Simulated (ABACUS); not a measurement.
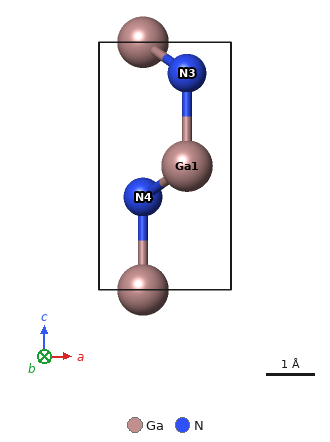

**Figure 1.** The input geometry (ball-and-stick view of the cell of the calculation, along the b axis; atoms are numbered from 1 in the order of the input).

# Run report: GaN, band-structure run

The run: band-structure run of GaN (P6₃mc, 4 atoms in the cell). Method and program: Kohn-Sham DFT of a periodic cell, PBEsol, PseudoDojo NC SR 0.4.1 PBE standard, no spin polarisation (ABACUS 3.10.1).

The structure derives from an entry of the Crystallography Open Database. It belongs to a series of runs on one base structure; here: bands on the converged density.

Input file:
```
INPUT_PARAMETERS
suffix              GaN
calculation         nscf
basis_type          pw
pseudo_dir          ./
symmetry            -1
dft_functional      pbesol
ecutwfc             84.0
pseudo_rcut         10
nspin               1
nbands              28
ks_solver           dav
smearing_method     fd
smearing_sigma      0.00367493
scf_thr             1e-08
scf_nmax            100
mixing_type         broyden
mixing_beta         0.7
init_chg            file
pw_diag_thr         1e-07
out_band            1
kpar                4
```

File STRU:
```
ATOMIC_SPECIES
Ga 69.7230 Ga.upf
N 14.0070 N.upf

LATTICE_CONSTANT
1.8897261246

LATTICE_VECTORS
3.1800000000 0.0000000000 0.0000000000
-1.5900000000 2.7539607840 0.0000000000
0.0000000000 0.0000000000 5.1660000000

ATOMIC_POSITIONS
Direct

Ga
0.0
2
0.6666666667 0.3333333333 0.5000000000 1 1 1
0.3333333333 0.6666666667 0.0000000000 1 1 1

N
0.0
2
0.6666666667 0.3333333333 0.8750000000 1 1 1
0.3333333333 0.6666666667 0.3750000000 1 1 1
```

File KPT:
```
K_POINTS
12
Line
0.00000000 0.00000000 0.00000000 10 // G
0.50000000 0.00000000 0.00000000 10 // M
0.33333333 0.33333333 0.00000000 10 // K
0.00000000 0.00000000 0.00000000 10 // G
0.00000000 0.00000000 0.50000000 10 // A
0.50000000 0.00000000 0.50000000 10 // L
0.33333333 0.33333333 0.50000000 10 // H
0.00000000 0.00000000 0.50000000 1 // A
0.50000000 0.00000000 0.50000000 10 // L
0.50000000 0.00000000 0.00000000 1 // M
0.33333333 0.33333333 0.00000000 10 // K
0.33333333 0.33333333 0.50000000 1 // H
```

Launch command:
```bash
OMP_NUM_THREADS=1 mpirun -np 4 abacus > log
```

The program's output:
```
ABACUS v3.10.1

               Atomic-orbital Based Ab-initio Computation at UStc

 ------------------------------------------------------------------------------------

 READING GENERAL INFORMATION
                           global_out_dir = OUT.GaN/
                           global_in_card = INPUT
                               pseudo_dir = ./
                              orbital_dir =
                                    DSIZE = 4
                                    GSIZE = 1

 READING UNITCELL INFORMATION
                                    ntype = 2
                  lattice constant (Bohr) = 1.88973
              lattice constant (Angstrom) = 1

 READING ATOM TYPE 1
                               atom label = Ga
                      L=0, number of zeta = 1
                      L=1, number of zeta = 1
                      L=2, number of zeta = 1
             number of atom for this type = 2

 READING ATOM TYPE 2
                               atom label = N
                      L=0, number of zeta = 1
                      L=1, number of zeta = 1
                      L=2, number of zeta = 1
             number of atom for this type = 2

                        TOTAL ATOM NUMBER = 4
DIRECT COORDINATES
    atom                   x                   y                   z     mag                  vx                  vy                  vz
taud_Ga1            0.6666666667        0.3333333333        0.5000000000  0.0000        0.0000000000        0.0000000000        0.0000000000
taud_Ga2            0.3333333333        0.6666666667        0.0000000000  0.0000        0.0000000000        0.0000000000        0.0000000000
taud_N1            0.6666666667        0.3333333333        0.8750000000  0.0000        0.0000000000        0.0000000000        0.0000000000
taud_N2            0.3333333333        0.6666666667        0.3750000000  0.0000        0.0000000000        0.0000000000        0.0000000000

                          Volume (Bohr^3) = 305.306
                             Volume (A^3) = 45.2417

 Lattice vectors: (Cartesian coordinate: in unit of a_0)
                +3.18                  +0                  +0
                -1.59            +2.75396                  +0
                   +0                  +0              +5.166
 Reciprocal vectors: (Cartesian coordinate: in unit of 2 pi/a_0)
            +0.314465           +0.181557                  -0
                   -0           +0.363113                  -0
                   +0                  -0           +0.193573
 The esolver type has been set to : ksdft_pw

                PAO radial cut off (Bohr) = 10

 Read in pseudopotential file is Ga.upf
                     pseudopotential type = NC
          exchange-correlation functional = PBE
                 nonlocal core correction = 1
                        valence electrons = 13
                                     lmax = 2
                           number of zeta = 3
                     number of projectors = 6
                           L of projector = 0
                           L of projector = 0
                           L of projector = 1
                           L of projector = 1
                           L of projector = 2
                           L of projector = 2
 XC functional updated to : pbesol
          exchange-correlation functional = PBESOL
                PAO radial cut off (Bohr) = 10

 Read in pseudopotential file is N.upf
                     pseudopotential type = NC
          exchange-correlation functional = PBE
                 nonlocal core correction = 1
                        valence electrons = 5
                                     lmax = 1
                           number of zeta = 2
                     number of projectors = 4
                           L of projector = 0
                           L of projector = 0
                           L of projector = 1
                           L of projector = 1
 XC functional updated to : pbesol
          exchange-correlation functional = PBESOL
     initial pseudo atomic orbital number = 26

 SETUP THE ELECTRONS NUMBER
            electron number of element Ga = 13
      total electron number of element Ga = 26
             electron number of element N = 5
       total electron number of element N = 10
            AUTOSET number of electrons:  = 36
                           occupied bands = 18
                                   NBANDS = 28
                                   NLOCAL = 36

%%%%%%%%%%%%%%%%%%%%%%%%%%%%%%%%%%%%%%%%%%%%%%%%%%%%%%%%%%%%%%%%%%%%%%%%%%%%%%%%%%%%%%%%%%%%%%%%%%%%%%%%%%
 Warning: the number of valence electrons in pseudopotential > 3 for Ga: [Ar] 3d10 4s2 4p1
 Pseudopotentials with additional electrons can yield (more) accurate outcomes, but may be less efficient.
 If you're confident that your chosen pseudopotential is appropriate, you can safely ignore this warning.
%%%%%%%%%%%%%%%%%%%%%%%%%%%%%%%%%%%%%%%%%%%%%%%%%%%%%%%%%%%%%%%%%%%%%%%%%%%%%%%%%%%%%%%%%%%%%%%%%%%%%%%%%%

 SETUP THE PLANE WAVE BASIS
 energy cutoff for charge/potential (unit:Ry) = 336
            fft grid for charge/potential = [ 36, 36, 60 ]
                        fft grid division = [ 1, 1, 1 ]
        big fft grid for charge/potential = [ 36, 36, 60 ]
                                     nbxx = 77760
                                     nrxx = 77760

 SETUP PLANE WAVES FOR CHARGE/POTENTIAL
                    number of plane waves = 31863
                         number of sticks = 847

 PARALLEL PW FOR CHARGE/POTENTIAL
     PROC   COLUMNS(POT)             PW
        1            847          31863
 --------------- sum -------------------
        1            847          31863
                            number of |g| = 1529
                                  max |g| = 30.3768
                                  min |g| = 0

----------- Double Check Mixing Parameters Begin ------------
mixing_type: broyden
mixing_beta: 0.7
mixing_gg0: 1
mixing_gg0_min: 0.1
mixing_ndim: 8
----------- Double Check Mixing Parameters End ------------

 SETUP K-POINTS
                                    nspin = 1
                                   nkstot = 93
K-POINTS DIRECT COORDINATES
 KPOINTS    DIRECT_X    DIRECT_Y    DIRECT_Z  WEIGHT
       1  0.00000000  0.00000000  0.00000000  1.0000
       2  0.05000000  0.00000000  0.00000000  1.0000
       3  0.10000000  0.00000000  0.00000000  1.0000
       4  0.15000000  0.00000000  0.00000000  1.0000
       5  0.20000000  0.00000000  0.00000000  1.0000
       6  0.25000000  0.00000000  0.00000000  1.0000
       7  0.30000000  0.00000000  0.00000000  1.0000
       8  0.35000000  0.00000000  0.00000000  1.0000
       9  0.40000000  0.00000000  0.00000000  1.0000
      10  0.45000000  0.00000000  0.00000000  1.0000
      11  0.50000000  0.00000000  0.00000000  1.0000
      12  0.48333333  0.03333333  0.00000000  1.0000
      13  0.46666667  0.06666667  0.00000000  1.0000
      14  0.45000000  0.10000000  0.00000000  1.0000
      15  0.43333333  0.13333333  0.00000000  1.0000
      16  0.41666666  0.16666666  0.00000000  1.0000
      17  0.40000000  0.20000000  0.00000000  1.0000
      18  0.38333333  0.23333333  0.00000000  1.0000
      19  0.36666666  0.26666666  0.00000000  1.0000
      20  0.35000000  0.30000000  0.00000000  1.0000
      21  0.33333333  0.33333333  0.00000000  1.0000
      22  0.30000000  0.30000000  0.00000000  1.0000
      23  0.26666666  0.26666666  0.00000000  1.0000
      24  0.23333333  0.23333333  0.00000000  1.0000
      25  0.20000000  0.20000000  0.00000000  1.0000
      26  0.16666666  0.16666666  0.00000000  1.0000
      27  0.13333333  0.13333333  0.00000000  1.0000
      28  0.10000000  0.10000000  0.00000000  1.0000
      29  0.06666667  0.06666667  0.00000000  1.0000
      30  0.03333333  0.03333333  0.00000000  1.0000
[... 63 further k points ...]

           k-point number in this process = 24
       minimum distributed K point number = 23

[... K-POINTS CARTESIAN COORDINATES: 24 rows ...]

[... K-POINTS DIRECT COORDINATES: 24 rows ...]

 SETUP PLANE WAVES FOR WAVE FUNCTIONS
     energy cutoff for wavefunc (unit:Ry) = 84
              fft grid for wave functions = [ 36, 36, 60 ]
                    number of plane waves = 4927
                         number of sticks = 241

 PARALLEL PW FOR WAVE FUNCTIONS
     PROC   COLUMNS(POT)             PW
        1            241           4927
 --------------- sum -------------------
        1            241           4927

 SETUP NONLOCAL PSEUDOPOTENTIALS IN PLANE WAVE BASIS
 Ga non-local projectors:
 projector 1 L=0
 projector 2 L=0
 projector 3 L=1
 projector 4 L=1
 projector 5 L=2
 projector 6 L=2
 N non-local projectors:
 projector 1 L=0
 projector 2 L=0
 projector 3 L=1
 projector 4 L=1
      TOTAL NUMBER OF NONLOCAL PROJECTORS = 52

 Init Non-Local PseudoPotential table :
 Init Non-Local-Pseudopotential done.

                                     npwx = 3996

 Make real space PAO into reciprocal space.
       max mesh points in Pseudopotential = 1001
     dq(describe PAO in reciprocal space) = 0.01
                                    max q = 1104

 number of pseudo atomic orbitals for Ga is 3
WARNING: norm of atomic wavefunction # 2 of atomic type Ga is 0.999997, renormalized
WARNING: norm of atomic wavefunction # 3 of atomic type Ga is 0.998668, renormalized

 number of pseudo atomic orbitals for N is 2
WARNING: norm of atomic wavefunction # 2 of atomic type N is 0.999999, renormalized

 -------------------------------------------
 NONSELF-CONSISTENT
 -------------------------------------------
                                 init_chg = file
 try to read charge from file
 Read in the charge density: OUT.GaN//GaN-CHARGE-DENSITY.restart

 PW ALGORITHM --------------- ION=   1  ELEC=   1--------------------------------

 k(1/93) Iter steps (avg)=13 threshold=1e-07
 k(2/93) Iter steps (avg)=12 threshold=1e-07
 k(3/93) Iter steps (avg)=10 threshold=1e-07
 k(4/93) Iter steps (avg)=10 threshold=1e-07
 k(5/93) Iter steps (avg)=10 threshold=1e-07
 k(6/93) Iter steps (avg)=10 threshold=1e-07
 k(7/93) Iter steps (avg)=14 threshold=1e-07
 k(8/93) Iter steps (avg)=16 threshold=1e-07
 k(9/93) Iter steps (avg)=13 threshold=1e-07

 k(10/93) Iter steps (avg)=11 threshold=1e-07
 k(11/93) Iter steps (avg)=11 threshold=1e-07
 k(12/93) Iter steps (avg)=18 threshold=1e-07
 k(13/93) Iter steps (avg)=14 threshold=1e-07
 k(14/93) Iter steps (avg)=16 threshold=1e-07
 k(15/93) Iter steps (avg)=11 threshold=1e-07
 k(16/93) Iter steps (avg)=28 threshold=1e-07
 k(17/93) Iter steps (avg)=15 threshold=1e-07
 k(18/93) Iter steps (avg)=15 threshold=1e-07
 k(19/93) Iter steps (avg)=16 threshold=1e-07
 k(20/93) Iter steps (avg)=16 threshold=1e-07
 k(21/93) Iter steps (avg)=12 threshold=1e-07
 k(22/93) Iter steps (avg)=12 threshold=1e-07
 k(23/93) Iter steps (avg)=10 threshold=1e-07
 k(24/93) Iter steps (avg)=9 threshold=1e-07
[... levels at 24 k points of this process ...]

 Density error is 0.00000000000
                          Error Threshold = 1.00000000000e-07
----------------------------------------------------------
     Energy           Rydberg                 eV
----------------------------------------------------------
 E_KohnSham     -346.4552852813      -4713.7659820413
 E_KS(sigma->0) -346.4552852813      -4713.7659820407
 E_Harris       -346.4552852813      -4713.7659820413
 E_band         1.9349425985         26.3262446420
 E_one_elec     -103.9768658788      -1414.6778361335
 E_Hartree      86.7098421382        1179.7479257597
 E_xc           -95.1813131699       -1295.0082022334
 E_Ewald        -234.0069483707      -3183.8278694329
 E_entropy(-TS) -0.0000000001        -0.0000000013
 E_descf        0.0000000000         0.0000000000
 E_exx          0.0000000000         0.0000000000
 E_Fermi        0.8591535673         11.6893839725
----------------------------------------------------------

 charge density convergence is achieved
 final etot is -4713.7659820 eV
 EFERMI = 11.689383972 eV

 STATE ENERGY(eV) AND OCCUPATIONS    NSPIN == 1
 1/24 kpoint (Cartesian) = 0.0000 0.0000 0.0000 (3995 pws)
       1       -5.39730      0.0215054
       2       -4.42202      0.0215054
       3       -2.77547      0.0215054
       4       -2.75413      0.0215054
       5       -2.75413      0.0215054
       6       -2.68995      0.0215054
       7       -2.68995      0.0215054
       8       -2.49791      0.0215054
       9       -2.49791      0.0215054
      10       -2.39374      0.0215054
      11       -2.39374      0.0215054
      12       -1.13771      0.0215054
      13        3.47302      0.0215054
      14        9.62450      0.0215054
      15        9.62450      0.0215054
      16        10.6387      0.0215054
      17        10.7015      0.0215054
      18        10.7015      0.0215054
      19        12.5930    3.04680e-10
      20        14.9161    2.02316e-30
      21        19.8604    2.28920e-73
      22        20.5418    2.76426e-79
      23        20.5418    2.76426e-79
      24        21.4677    2.50934e-87
      25        22.4015        0.00000
      26        22.4015        0.00000
      27        25.1377        0.00000
      28        26.2819        0.00000

 2/24 kpoint (Cartesian) = 0.015723 0.0090778 0.0000 (3981 pws)
       1       -5.37161      0.0215054
       2       -4.41531      0.0215054
       3       -2.77271      0.0215054
       4       -2.75034      0.0215054
       5       -2.74687      0.0215054
       6       -2.68738      0.0215054
       7       -2.68483      0.0215054
       8       -2.50011      0.0215054
       9       -2.49831      0.0215054
      10       -2.39848      0.0215054
      11       -2.39312      0.0215054
      12       -1.11970      0.0215054
      13        3.50949      0.0215054
      14        9.42440      0.0215054
      15        9.56899      0.0215054
      16        10.4303      0.0215054
      17        10.6156      0.0215054
      18        10.6794      0.0215054
      19        12.8432    2.04425e-12
      20        15.0889    6.38467e-32
      21        19.8036    7.13189e-73
      22        20.3203    2.32051e-77
      23        20.6104    7.00058e-80
      24        21.5157    9.60508e-88
      25        22.2493        0.00000
      26        22.4592        0.00000
      27        24.8999        0.00000
      28        26.0965        0.00000

 3/24 kpoint (Cartesian) = 0.031447 0.018156 0.0000 (3971 pws)
       1       -5.29691      0.0215054
       2       -4.39654      0.0215054
       3       -2.76304      0.0215054
       4       -2.73976      0.0215054
       5       -2.72581      0.0215054
       6       -2.67854      0.0215054
       7       -2.66995      0.0215054
       8       -2.50651      0.0215054
       9       -2.49887      0.0215054
      10       -2.41113      0.0215054
      11       -2.39143      0.0215054
      12       -1.06704      0.0215054
      13        3.61767      0.0215054
      14        8.89418      0.0215054
      15        9.41434      0.0215054
      16        9.85634      0.0215054
      17        10.5364      0.0215054
      18        10.6125      0.0215054
      19        13.3639    6.13700e-17
      20        15.5249    1.04237e-35
      21        19.5337    1.57538e-70
      22        19.9171    7.36673e-74
      23        20.7981    1.64056e-81
      24        21.5491    4.91983e-88
      25        21.9756        0.00000
      26        22.6158        0.00000
      27        24.2968        0.00000
      28        25.7831        0.00000

 4/24 kpoint (Cartesian) = 0.047170 0.027234 0.0000 (3963 pws)
       1       -5.18049      0.0215054
       2       -4.36947      0.0215054
       3       -2.74733      0.0215054
       4       -2.72468      0.0215054
       5       -2.69166      0.0215054
       6       -2.65710      0.0215054
       7       -2.64668      0.0215054
       8       -2.51636      0.0215054
       9       -2.49781      0.0215054
      10       -2.42745      0.0215054
      11       -2.38899      0.0215054
      12      -0.983649      0.0215054
      13        3.79331      0.0215054
      14        8.17348      0.0215054
      15        9.18854      0.0215054
      16        9.18915      0.0215054
      17        10.4010      0.0215054
      18        10.5035      0.0215054
      19        13.9372    6.43432e-22
      20        16.0483    2.96046e-40
      21        18.9799    1.01919e-65
      22        19.6456    1.68247e-71
      23        21.0476    1.11604e-83
      24        21.2427    2.25567e-85
      25        22.0481        0.00000
      26        22.8295        0.00000
      27        23.6792        0.00000
      28        25.6272        0.00000

 5/24 kpoint (Cartesian) = 0.062893 0.036311 0.0000 (3961 pws)
       1       -5.03489      0.0215054
       2       -4.33911      0.0215054
       3       -2.73034      0.0215054
       4       -2.70860      0.0215054
       5       -2.65949      0.0215054
       6       -2.61733      0.0215054
       7       -2.59907      0.0215054
       8       -2.52770      0.0215054
       9       -2.49267      0.0215054
      10       -2.43986      0.0215054
      11       -2.38611      0.0215054
      12      -0.876034      0.0215054
      13        4.02723      0.0215054
      14        7.38261      0.0215054
      15        8.49386      0.0215054
      16        8.92632      0.0215054
      17        10.2037      0.0215054
      18        10.3621      0.0215054
      19        14.4859    1.10132e-26
      20        16.4591    8.00541e-44
      21        18.4430    4.69365e-61
      22        19.3773    3.59784e-69
      23        20.9459    8.53730e-83
      24        21.2638    1.48062e-85
      25        22.1524        0.00000
      26        23.0738        0.00000
      27        23.3585        0.00000
      28        25.7727        0.00000

 6/24 kpoint (Cartesian) = 0.078616 0.045389 0.0000 (3955 pws)
       1       -4.87755      0.0215054
       2       -4.31034      0.0215054
       3       -2.71613      0.0215054
       4       -2.69520      0.0215054
       5       -2.63446      0.0215054
       6       -2.58497      0.0215054
       7       -2.53792      0.0215054
       8       -2.51840      0.0215054
       9       -2.48138      0.0215054
      10       -2.41317      0.0215054
      11       -2.38294      0.0215054
      12      -0.755099      0.0215054
      13        4.29898      0.0215054
      14        6.61264      0.0215054
      15        7.80341      0.0215054
      16        8.65585      0.0215054
      17        9.94054      0.0215054
      18        10.2037      0.0215054
      19        14.9695    6.94850e-31
      20        16.5872    6.17712e-45
      21        18.0107    2.66672e-57
      22        19.1713    2.21321e-67
      23        20.8585    4.90217e-82
      24        21.3552    2.37658e-86
      25        22.0841        0.00000
      26        23.3756        0.00000
      27        23.4654        0.00000
      28        26.2431        0.00000

[... levels at 18 further k points ...]

 --------------------------------------------
 !FINAL_ETOT_IS -4713.765982041329 eV
 --------------------------------------------

 Output bands in file: OUT.GaN/BANDS_1.dat
```

Summary:

- outcome: converged
- space group (tolerance 0.01 Å): P6₃mc (186)
- electrons treated: 36
- Fermi energy of the self-consistent step: 11.676 eV
- gap on the band path: 1.89 eV
- hardware: 4 threads of Intel Xeon @ 2.90GHz (Ice Lake), 16 GiB of memory available, shared host
- wall time: 12 s (CPU time 47 s)
- peak memory: 0.52 GiB
